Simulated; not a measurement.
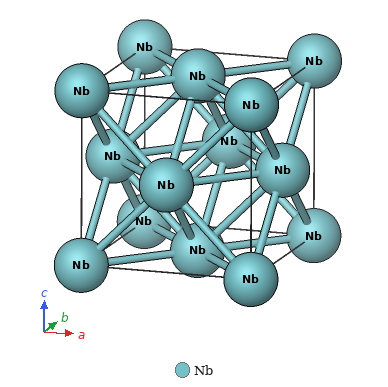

Structure drawing (ball-and-stick), viewed slightly off an axis. The outline marks the drawn cell (a repeat of the simulation cell).

Unit-cell dimensions: a = 4.230 Å, b = 4.230 Å, c = 4.230 Å, α = 89.43°, β = 89.43°, γ = 89.43°.

What is the number of atoms per cell?

Answer. 4 (niobium), counting shared atoms by their share.

Describe the connectivity.

Answer. The bonds build a three-dimensional framework.

What pseudo-symmetry does the cell have?

Answer. Strictly the space group is R-3m (No. 166, within 0.01 Å). It is a distorted form of a face-centred cubic structure, space group Fm-3m (No. 225) within 0.25 Å: face-centred cubic (Cu type).

Source of the structure: a structure as deposited in the Crystallography Open Database. The cell was then strained or its atoms displaced on purpose. It was the input of a calculation with the program.

Time and hardware: the run behind this took 6.4 s (wall time) on one thread of Intel Xeon Platinum 8488C (Sapphire Rapids), with a peak memory of 0.4 GiB. The host was shared with other jobs. The program was a development build.
